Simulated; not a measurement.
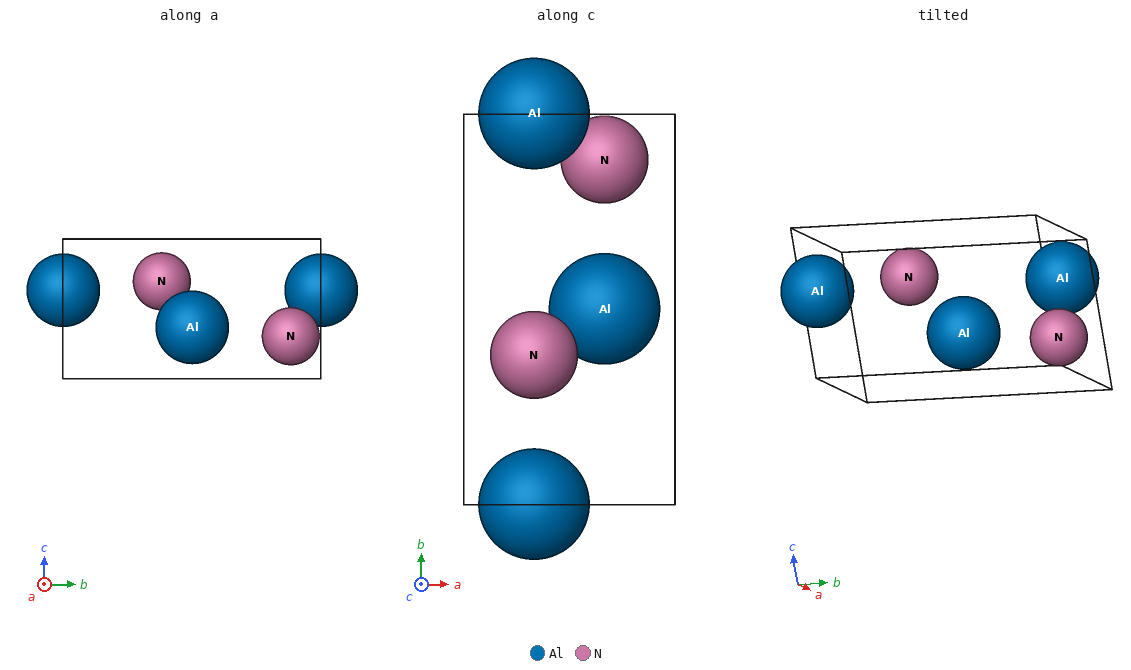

Spheres-only drawing of the structure, looking along the a axis, along the c axis and slightly off an axis. Thin lines show the conventional unit cell, with boundary atoms drawn in all their periodic places.

### What ratio of elements does the structure have?

AlN. The cell holds 2 Al, 2 N, counting shared atoms by their share.

### Which of the Bravais lattices applies?

Primitive monoclinic.

### State the space group and its number.

P2_1 (No. 4), with Al on 2a and N on 2a.

Origin of the cell: a structure as deposited in the Crystallography Open Database. The cell was then strained or its atoms displaced on purpose. The program was used for an electronic-structure calculation on it.

The PBEsol single point behind this (8 atoms in its input) needed 10 s of wall time on 2 threads of Intel Xeon at 2.7 GHz, with a peak memory of 0.52 GiB. The host was shared with other jobs. The program was a development build.
